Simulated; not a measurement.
**Si: density, localisation and related maps**

The calculation's input:

```
crystal:
  lattice:
    - [1.3042457136, -2.2590198415, 0.0]
    - [0.0, 0.0, -2.470761206]
    - [8.0863234243, 4.0662357148, 0.0]
  atoms:
    - { symbol: Si, position: [-0.175, 0.0, 0.875] }
    - { symbol: Si, position: [0.475, 0.0, 0.125] }
    - { symbol: Si, position: [-0.075, 0.0, 0.375] }
    - { symbol: Si, position: [0.375, 0.0, 0.625] }
basis:
  ecutwfc: 420
kpoints:
  mp_grid: { grid: [22, 24, 7] }
hamiltonian:
  xc: lda
scf:
  occupations: { method: gaussian, width: 0.15 }
output:
  forces: true
  stress: true
  eigenvalues: true
  write_density: true
  write_potential: true
  elf: true
  volumetric_format: npy
```

Launched as:

```sh
dft run input.yaml --threads 2 --pin off --max-ram 5120MiB --backend cpu --events-out ev --progress --plain --runs-dir out
```

Below, planes, directions and counts refer to the conventional cell (a = 2.61 Å, b = 2.47 Å, c = 9.05 Å, α = 90.00°, β = 93.30°, γ = 90.00°).

Space group P2/m; a cell that goes back to a database of computed crystals (as listed there, or changed since), not necessarily the ambient phase; not relaxed (largest force 0.5 eV/Å).

Method: DFT LDA, scalar-relativistic, plane waves, PAW.

The density is the valence pseudo-density of a PAW calculation; it isn't the true density close to the nuclei.

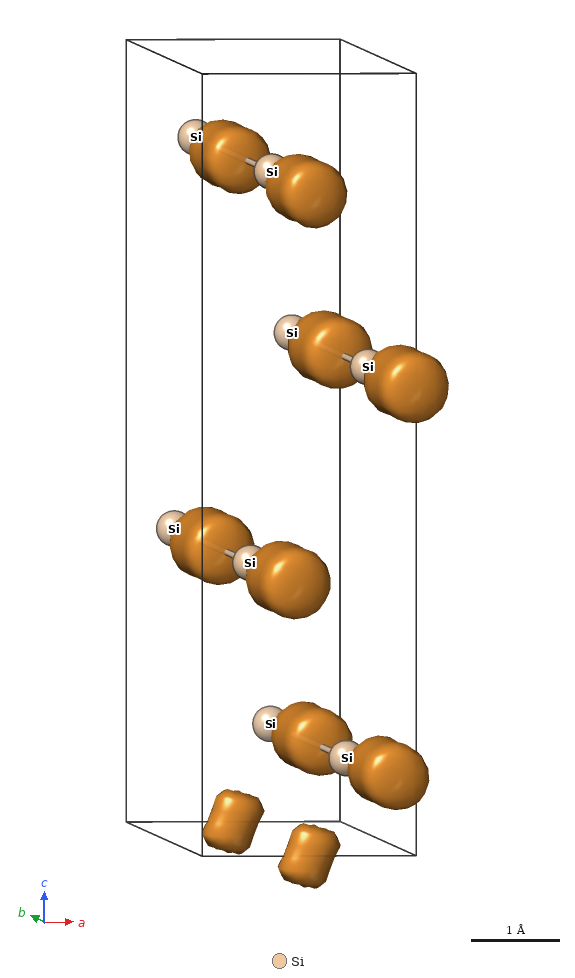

Figure 1. Isosurface of the ELF at 0.8 (orange), seen slightly off an axis. Only the valence region is drawn (cores and ρ < 0.01 e/Å³ removed). Sticks mark near contacts.

Q: Identify the bonds, lone pairs and shells in this picture.

A: The ELF exceeds this value in five regions between bonded Si–Si atoms, counted in one cell of 4 atoms. Regions shared between cells count once.


Si–Si (2.39 Å): the ELF peaks at about 0.85 between the atoms. Si–Si (2.47 Å): the ELF peaks at about 0.90 between the atoms.

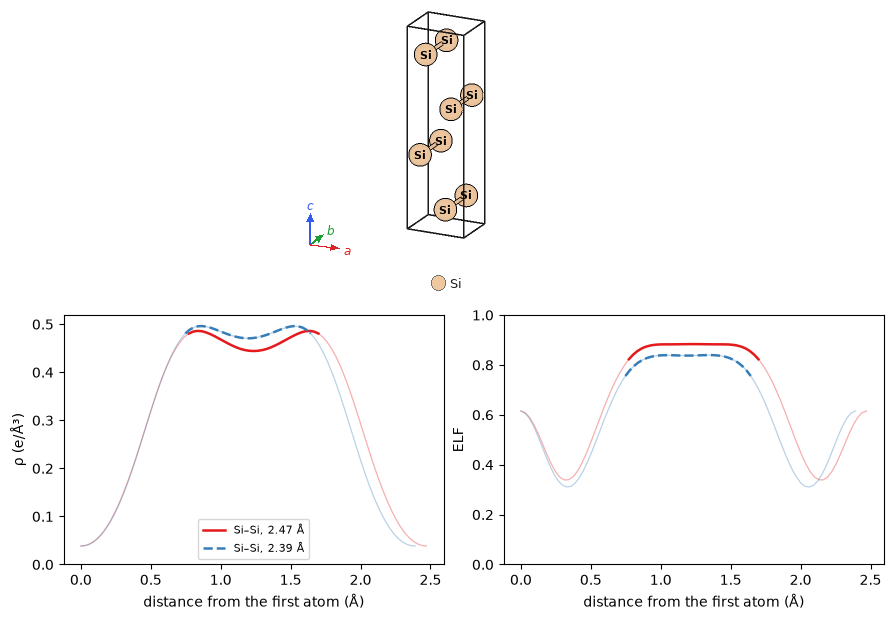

Figure 2. Valence electron density and electron localisation function along straight lines between neighbouring atoms. Thin, pale parts lie inside the atomic spheres. The structure is drawn too.

Q: What can be read from the curves?

A: Si–Si (2.47 Å): ρ is about 0.44 e/Å³ halfway; the ELF peaks at about 0.90 between the atoms.
Si–Si (2.39 Å): the density is about 0.47 e/Å³ at the midpoint; the ELF peaks at about 0.85 between the atoms.

Q: Does the calculation give a band gap?

A: It is gapless in this calculation (a metal or semimetal).

Timing: the LDA single point behind this (4 atoms in its input) needed 30 s on 2 threads of Intel Xeon Platinum 8259CL (Skylake/Cascade Lake), with a peak memory of 0.88 GiB. The host was shared, so the time is rough. The program was a development build.
